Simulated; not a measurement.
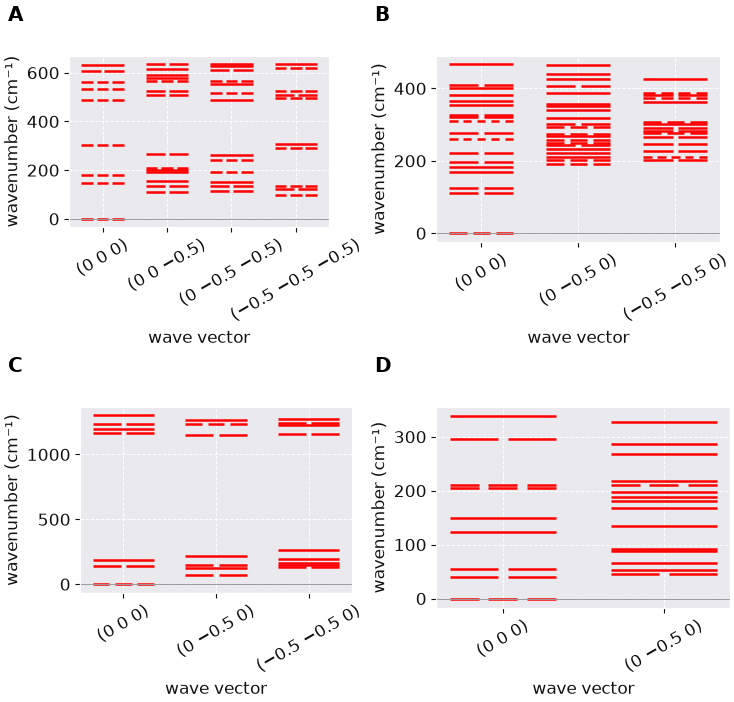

Each panel shows the phonon frequencies at several wave vectors (in fractions of the reciprocal vectors of the given cell) for one of these solids: AlIn₂As₃, P3m1 (No. 156), 27.4 Å³/atom; CrSi₈Mo₃, P4/mmm (No. 123), 13.2 Å³/atom; InGa₃N₄, P-43m (No. 215), 12.8 Å³/atom; ZrH, P4_2/mmc (No. 131), 13.1 Å³/atom.

How it was computed, with an electronic-structure code: harmonic phonon frequencies at the irreducible points of a q mesh with atoms at rest in the given cell, q in fractions of the reciprocal cell vectors, no long-range term at q = 0, imaginary frequencies are negative, the first points where there are many; plane waves with PAW datasets. Level: PBE, no spin polarisation.

### Which panel belongs to which solid?

A is InGa₃N₄ (modes from 0.0 to 644.0 cm⁻¹); B is CrSi₈Mo₃ (modes from 0.0 to 466.1 cm⁻¹); C is ZrH (modes from 0.0 to 1300.3 cm⁻¹); D is AlIn₂As₃ (modes from 0.0 to 338.2 cm⁻¹).

For AlIn₂As₃, limits of the calculation: metal sensitive to the k mesh; vibrations at or below zero.

For CrSi₈Mo₃, limits of the calculation: levels loosely converged; metal sensitive to the k mesh; no spin polarisation, a magnetic state may lie lower.

For InGa₃N₄, limits of the calculation: response not fully shown to be converged on the k mesh.

For ZrH, limits of the calculation: metal sensitive to the k mesh.

Cost: 4 timed runs behind this (PBE phonon) needed 6 to 35 min of wall time each, on 1 to 4 threads of Arm Neoverse N1 or Arm Neoverse V1. Launch command of the longest: `dft run input.yaml --threads 4 --pin off --max-ram 8192MiB --backend cpu --events-out ev --progress --plain --runs-dir out`. The hosts were shared, so the times are rough. The program was a development build.
